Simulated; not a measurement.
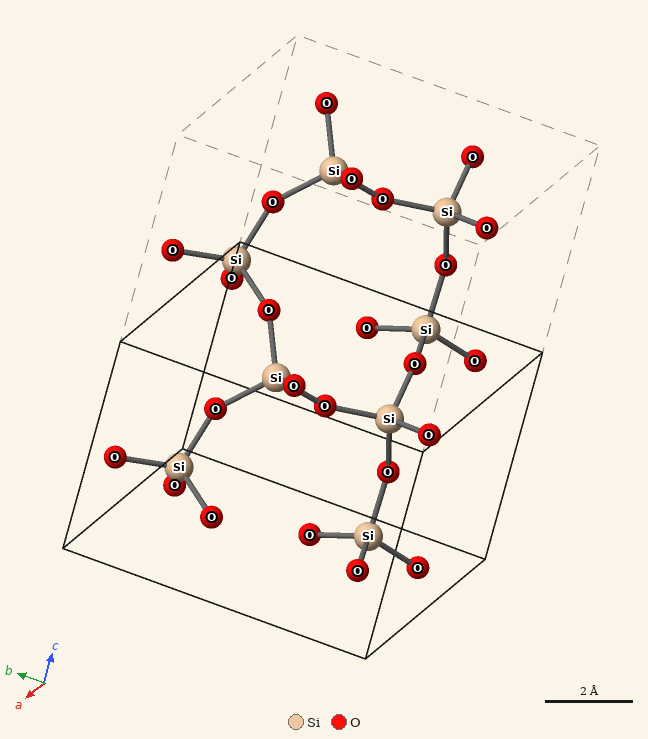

An orthographic ball-and-stick view of the structure, from a general direction. Solid lines give the conventional unit cell, repeated here 1×1×2 times.

SiO2, space group Pm (No. 6), a = 5.03 Å, b = 8.42 Å, c = 5.04 Å, α = 90.00°, β = 118.65°, γ = 90.00°.

Level of theory and settings: DFT LDA, scalar-relativistic, plane waves, PAW, wavefunction cutoff 420 eV, k-points about 0.25 Å⁻¹ apart, Gaussian smearing of 0.02 eV, no spin polarisation.

Q: Is it conducting or gapped at this level?

A: An insulator at this level, with a gap of 5.49 eV on the k-mesh (the true edges may lie between mesh points, so the gap can be somewhat smaller).

Provenance: a structure listed in the Materials Project. It was relaxed with the program, DFT LDA, scalar-relativistic, plane waves, PAW under a constraint or pressure on the cell, so some stress remains.

The LDA cell relaxation behind this (12 atoms in its input) took 2.1 min (wall time) on 2 threads of Intel Xeon 6975P-C (Granite Rapids), with a peak memory of 0.69 GiB. The host was shared, so the time is rough. The program was a development build.
